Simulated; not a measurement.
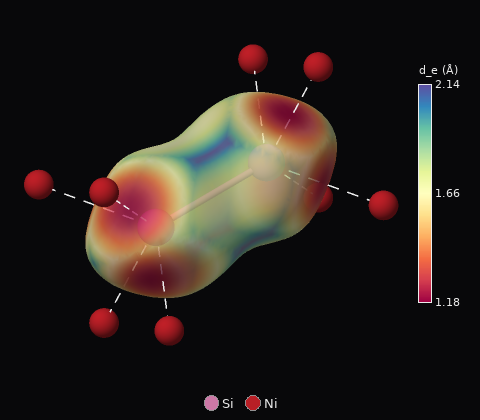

Hirshfeld surface computed for one Si2 unit (covalently bonded non-metal atoms) in CeSi2Ni2 (I4/mmm), coloured by d_e. Dashed lines lead to the closest neighbours outside.

The surface is where the fragment's share of the procrystal density (the sum of the densities of spherically averaged neutral Hartree-Fock atoms) equals one half. d_i and d_e are the distances from the surface to the nearest nucleus inside and outside. From Rb on the atoms have core potentials, so only their outer electrons count.

The cell is taken from the input geometry of an electronic-structure calculation (not necessarily at equilibrium).

```cif
data_structure
_symmetry_space_group_name_H-M 'P 1'
_symmetry_Int_Tables_number 1
_cell_length_a 4.0259
_cell_length_b 4.0259
_cell_length_c 9.5560
_cell_angle_alpha 90.000
_cell_angle_beta 90.000
_cell_angle_gamma 90.000
_cell_volume 154.88
loop_
_atom_site_label
_atom_site_type_symbol
_atom_site_fract_x
_atom_site_fract_y
_atom_site_fract_z
_atom_site_occupancy
Ni1 Ni 0.00000 0.50000 0.25000 1
Ni2 Ni 0.50000 0.00000 0.25000 1
Ce1 Ce 0.00000 0.00000 0.00000 1
Si1 Si 0.00000 0.00000 0.37100 1
Si2 Si 0.50000 0.50000 0.12900 1
Ni3 Ni 0.50000 0.00000 0.75000 1
Ni4 Ni 0.00000 0.50000 0.75000 1
Ce2 Ce 0.50000 0.50000 0.50000 1
Si3 Si 0.50000 0.50000 0.87100 1
Si4 Si 0.00000 0.00000 0.62900 1
```

What is the shortest distance from the fragment to an atom outside it?

Si–Ni, 2.32 Å.

How is the surface shared among contacts (nearest atom inside ··· nearest atom outside)?

Si···Ni 69 %, Si···Ce 31 %. The surface faces 12 neighbours with more than 2 % of its area each: 8 Ni + 4 Ce.

Give the size and shape of the surface.

It encloses about 21.7 Å³, has an area of about 41 Å² and a globularity of 0.92 (1 for a sphere).

Run time: the run behind this (5 atoms in its input) needed 98 s (wall time) on 2 threads of Intel Xeon 6975P-C (Granite Rapids), with a peak memory of 0.93 GiB. Command: `dft run input.yaml --threads 2 --pin off --max-ram 5120MiB --backend cpu --events-out ev --progress --plain --runs-dir out`. The host was shared, so the time is rough. The program was a development build.
